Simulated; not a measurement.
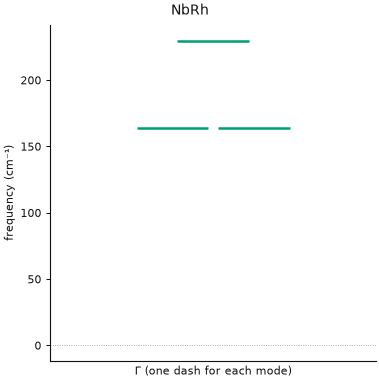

The picture above shows the zone-centre optical phonon frequencies (the three acoustic modes are left out) for NbRh, space group P4/mmm (No. 123).

The given structure:
```yaml
crystal:
  lattice:
    - [2.80873, 0.00000, 0.00000]
    - [0.00000, 2.80873, 0.00000]
    - [0.00000, 0.00000, 3.81316]
  atoms:
    - { symbol: Nb, position: [0.00000, 0.00000, 0.00000] }
    - { symbol: Rh, position: [0.50000, 0.50000, 0.50000] }
```

Method: harmonic phonon frequencies at the zone centre with atoms at rest in the given cell, without the long-range term of polar modes, the three translations left out, imaginary frequencies are negative; plane waves with PAW datasets, Γ-centred k mesh. Level: PBEsol, no spin polarisation.

| setting | value |
| --- | --- |
| wave cutoff | 420 eV |
| k mesh | 14×14×12 |
| occupations | Fermi–Dirac |
| smearing width | 0.15 eV |
| volume relative to the relaxed cell | 0.98 |
| phonon method | linear response |

This calculation gives: highest mode 229.8 cm⁻¹ and lowest optical mode 163.6 cm⁻¹.

Now the cell is expanded by 4.1 % in volume, to 15.65 Å³/atom, with its shape relaxed. Predict the effect.

The highest mode falls from 229.8 to 206.1 cm⁻¹ (−10 %) and the lowest optical mode falls from 163.6 to 147.3 cm⁻¹ (−10 %). The shift of the highest mode amounts to a Grüneisen parameter of 2.72.

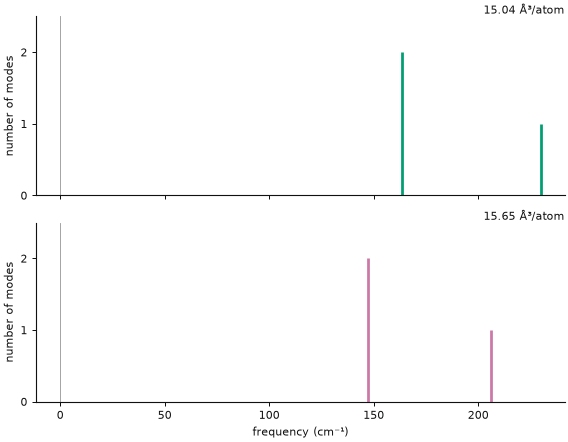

The two results together.

For both, limits of the calculation: metal sensitive to the k mesh.

Two timed runs behind this (PBEsol phonon) needed 1.9 min of wall time each, on one thread of Arm Neoverse V1. Launch command: `dft run input.yaml --threads 1 --pin off --max-ram 3072MiB --backend cpu --events-out ev --progress --plain --runs-dir out`. The hosts were shared, so the times are rough. The program was a development build.
